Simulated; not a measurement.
AgI: elastic-constant calculation

AgI (2 atoms in the cell), set up with DFT, PBEsol, plane waves, PAW, Ueff = 4 eV on Ag f.

The structure derives from an entry of the Crystallography Open Database.

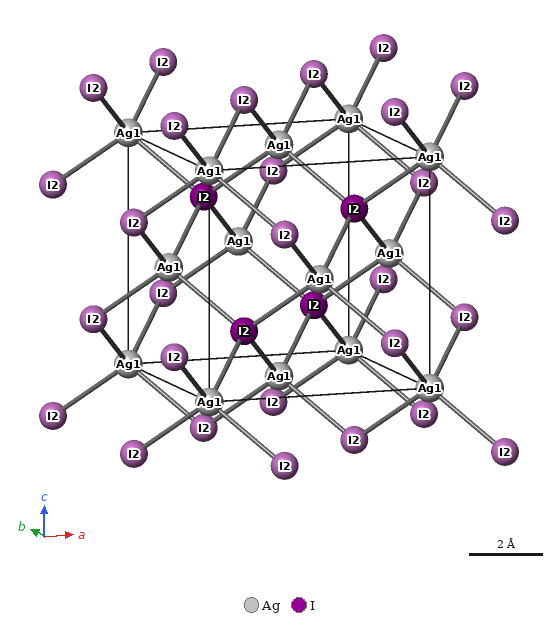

Figure 1. The input geometry (ball-and-stick view of the cell 4 times as large as that of the calculation, set on its symmetry axes, seen slightly off an axis; neighbours outside the cell are drawn fainter; atoms are numbered from 1 in the order of the input). Near neighbours in the crystal (not all of them lie inside the picture): Ag has 4 I at 2.79 Å; I has 4 Ag at 2.79 Å.

Input file:
```yaml
crystal:
  lattice:
    - [0.0, 3.22503671477, 3.22503671477]
    - [3.22503671477, 0.0, 3.22503671477]
    - [3.22503671477, 3.22503671477, 0.0]
  atoms:
    - { symbol: Ag, position: [0.0, 0.0, 0.0] }
    - { symbol: I, position: [0.75, 0.75, 0.75] }
kpoints:
  mp_grid: { grid: [8, 8, 8] }
scf:
  occupations: { method: fixed }
  max_iter: 60
hamiltonian:
  xc: pbesol
  pseudopotentials: { kind: paw }
  hubbard: { sites: [{ species: Ag, l: f, u_eff: 4.0 }] }
elastic:
  mode: relaxed_ion
  stencil: four_point
  amplitude: 0.005
```

Launch command:
```bash
dft run input.yaml --threads 1 --pin off --max-ram 2048MiB --backend cpu --events-out ev --progress --plain --runs-dir out
```

What the program printed:
```
Error: inconsistent input (hamiltonian.hubbard.sites[].l, hamiltonian.hubbard.sites[].shell): the file of Ag doesn't list 4f, and it can't be added: PBE doesn't bind the shell 4f of the free atom, whose level lies at +1.09 eV. Type an atom or ion with it (hamiltonian.pseudopotentials.projection_atoms), take another file or name another shell
```

Outcome:

```json
{"quantity": "outcome", "value": "refused by the program"}
{"quantity": "space group (tolerance 0.01 Å)", "value": "F-43m (216)"}
{"quantity": "hardware", "value": "1 thread of Intel Xeon (Sapphire Rapids), 64 GiB of memory available, shared host"}
```

What went wrong:

The input was spoiled on purpose: a U on a shell that isn't there (`hamiltonian.hubbard`). The program refused the input: “inconsistent input (hamiltonian.hubbard.sites[].l, hamiltonian.hubbard.sites[].shell): the file of Ag doesn't list 4f, and it can't be added: PBE doesn't bind the shell 4f of the free atom, whose level lies at +1.09 eV …”

Cost: the run behind this (2 atoms in its input) lasted 0.26 s of wall time on one thread of Intel Xeon Platinum 8488C (Sapphire Rapids). The machine was shared with other jobs. The program was a development build.
